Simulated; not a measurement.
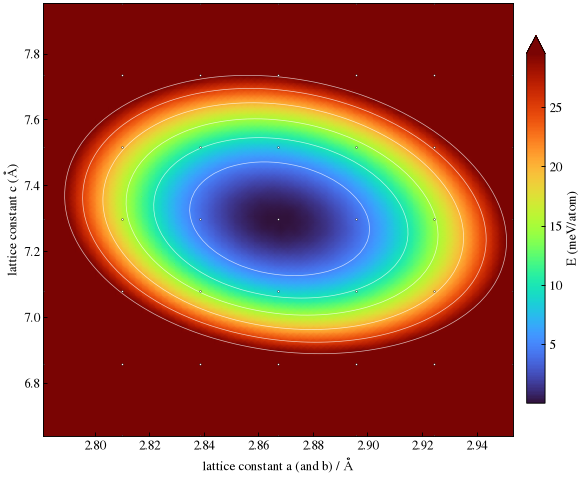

Al₂O₃ (P-6m2, No. 187; 5 atoms in the cell). The energy is mapped over the lattice constants a and c of the conventional cell. Coordinates scanned: (1) lattice constant a (and b); (2) lattice constant c. Nothing is relaxed (fractional coordinates fixed). Grid: 7 × 7 points. All energies are given in meV/atom relative to the lowest grid point. The calculation used an electronic-structure code, DFT PBE+D3(BJ), scalar-relativistic, plane waves, PAW. Settings: cutoff 520 eV, k-mesh 9×9×4 in the order of the run's cell vectors, gaussian smearing 0.05 eV, no spin polarisation.

Drawn: a smooth colour map with a few white contour lines, dots at the grid points, one colour for all values above the top of the scale. Between grid points the surface is interpolated.

Where is the minimum, and how stiff is the well along each coordinate?

Answer. The interpolated minimum is at lattice constant a (and b) ≈ 2.867 Å, lattice constant c ≈ 7.296 Å. The curvatures there are about 47 eV/Å² and 1.7 eV/Å², with a cross term of about 1.5 eV/Å² (per cell of 5 atoms). Round the minimum the valley is somewhat tilted: raising lattice constant a (and b) shifts the best value of lattice constant c downwards (coupling k₁₂/√(k₁₁k₂₂) about 0.2).

PAW datasets: the set soft_1.

Time and hardware: the run behind this (5 atoms in its input) took 7.3 min of wall time on one thread of Arm Neoverse N1. The command was `dft run input.yaml --threads 1 --pin off --max-ram 2048MiB --backend cpu --events-out ev --progress --plain --runs-dir out`. The host was shared, and the program was a development build.
